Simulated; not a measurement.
# MnAs2O6: what the electrons do

Space group P-31m; not relaxed (largest force 0.4 eV/Å); spin-polarised. Net moment 5.0 μB in the 9-atom cell of the calculation; other magnetic orders weren't tried. The cell comes from a database of computed structures, not from a measurement.

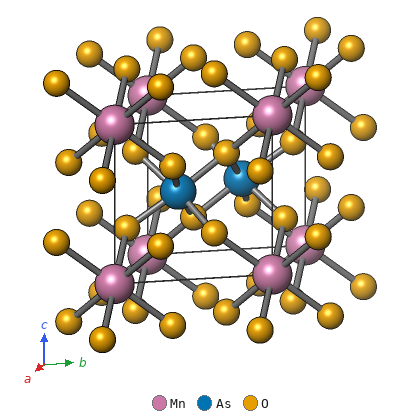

The conventional cell.

Input file:

```
crystal:
  lattice:
    - [4.8129734001, 0.0, 0.0]
    - [-2.4064867001, 4.1681572322, 0.0]
    - [0.0, 0.0, 4.6815125652]
  atoms:
    - { symbol: Mn, position: [0.0, 0.0, 0.0], spin: 4.0 }
    - { symbol: As, position: [0.66666667, 0.33333333, 0.5] }
    - { symbol: As, position: [0.33333333, 0.66666667, 0.5] }
    - { symbol: O, position: [0.0, 0.36805473, 0.71753242] }
    - { symbol: O, position: [0.63194527, 0.63194527, 0.71753242] }
    - { symbol: O, position: [0.36805473, 0.0, 0.71753242] }
    - { symbol: O, position: [0.36805473, 0.36805473, 0.28246757] }
    - { symbol: O, position: [0.63194527, 0.0, 0.28246757] }
    - { symbol: O, position: [0.0, 0.63194527, 0.28246757] }
magnetization:
  spin_polarized: true
basis:
  ecutwfc: 420
  fft_grid_basis: typed
kpoints:
  mp_grid: { grid: [6, 6, 6] }
hamiltonian:
  xc: pbesol
  pseudopotentials: { kind: paw }
scf:
  occupations: { method: gaussian, width: 0.05 }
output:
  forces: true
  stress: true
  eigenvalues: true
  bader: true
  write_density: true
  volumetric_format: npy
  populations: true
  elf: true
```

Command:

```sh
dft run input.yaml --threads 2 --pin off --max-ram 4096MiB --backend cpu --events-out ev --progress --plain --runs-dir out
```

The picture shows the conventional cell (a = 4.81 Å, b = 4.81 Å, c = 4.68 Å, α = 90.00°, β = 90.00°, γ = 120.00°).

The calculation used DFT PBEsol, scalar-relativistic, plane waves, PAW.

Core electrons are frozen (PAW), so the maps are meaningful between the atoms, not at the nuclei.

Part 1: Bonding charge

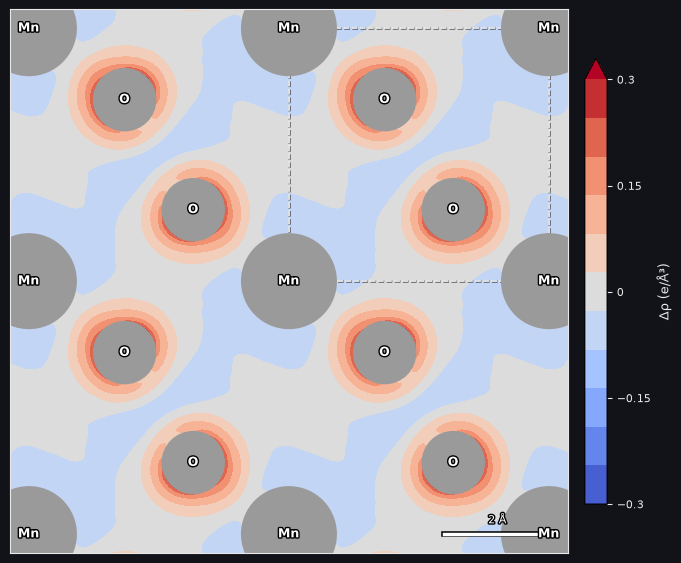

Deformation density (self-consistent density less superposed neutral spherical atoms): a map on the (010) plane of the conventional cell, with grey discs over the atomic cores. Cores are masked to 0.9 Å (Mn), 0.8 Å (As) and 0.6 Å (O).

Question: What does the deformation density say about the bonding?

Answer: As–O (1.84 Å): Δρ is +0.13 e/Å³ at the midpoint, with a peak of 0.27 e/Å³ 0.7 Å from O: bond charge of a polar bond (this contact isn't in the plane drawn).
- Mn–O (2.21 Å): Δρ is +0.017 e/Å³ at the midpoint (close to a masked core, so read it with care).
- As–As (2.78 Å): Δρ is −0.05 e/Å³ at the midpoint (this contact isn't in the plane drawn).
- Over the whole cell, outside the masked cores, the largest gain, 0.27 e/Å³, lies 0.7 Å from an oxygen nucleus and 1.2 Å from an arsenic one, and the largest loss lies at the edge of the masked core of As.
- The rearranged charge, half the integral of |Δρ|, is about 0.28 e an atom.
- Bader charges: Mn +1.56, As +2.72 and O −1.17 e.

Part 2: Change of volume

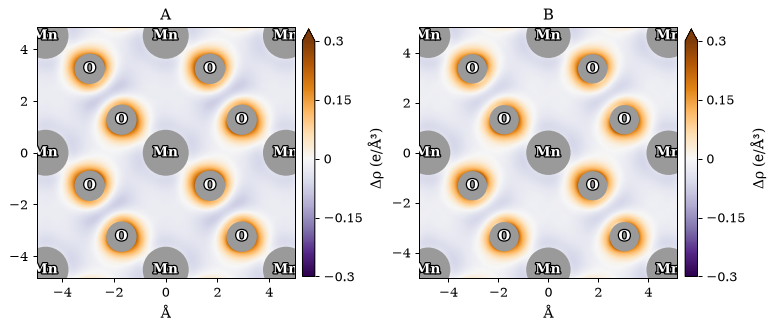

MnAs2O6: deformation density on the (010) plane of the conventional cell at two volumes, with the same fractional coordinates and one colour scale. Grey discs cover the cores. Panel A has 90 % of the volume of panel B.

Question: How do bonds, bonding charge and pressure respond to this change of volume?

Answer: The pressure is 2 GPa in B and 29 GPa in A.
- Bader charges in B: Mn +1.56, As +2.72 and O −1.17 e; in A: Mn +1.55, As +2.89 and O −1.22 e.
- The rearranged charge is 0.28 e an atom in B and 0.28 e in A.
- The net moment is 5.00 μB a cell in B and 5.00 μB in A.
- The scaled cell isn't relaxed: forces reach 1.8 eV/Å.

Part 3: Moving an atom

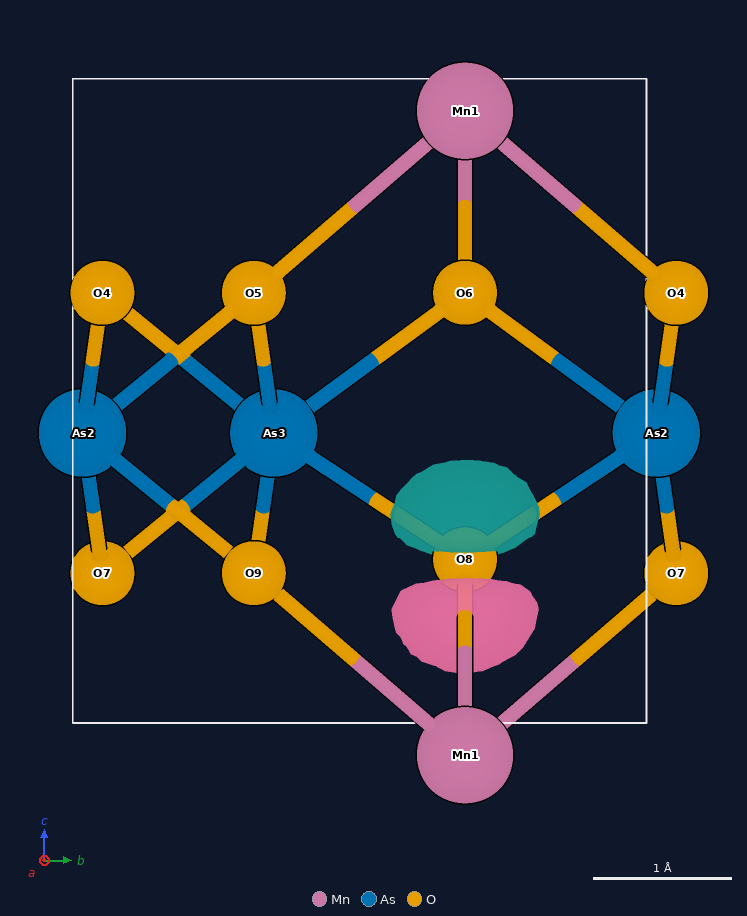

MnAs2O6: one atom of the 9-atom cell (and its periodic copies) was moved a little. Density after less density before, teal at +0.4 and pink at −0.4 e/Å³, seen along the a axis; cell a = 4.81 Å, b = 4.81 Å, c = 4.68 Å, α = 90.00°, β = 90.00°, γ = 120.00°. The lobes lie largely inside the PAW sphere, where the density is a smoothed one.

Not relaxed before the move (largest force component 0.4 eV/Å).

Question: Which atom moved, and which way?

Answer: O8 moved towards the teal lobe, upwards in the picture. In the run the shift was 0.10 Å along [0 0 1] in the axes of the cell drawn.

Question: How much does the computed force on the atom change?

Answer: The force on it changes by 1.85 eV/Å along the move, against it: a stiffness of about 18 eV/Å² for this sublattice shift.

Part 4: Putting it together

The two pressures give a mean stiffness −ΔP/Δln V of about 262 GPa over this range, with the atoms held at their fractional positions.

Run times: 79 s (base cell), 82 s (scaled cell) and 2.7 min (moved atom), on 2 threads of Arm Neoverse N1, on a shared host.
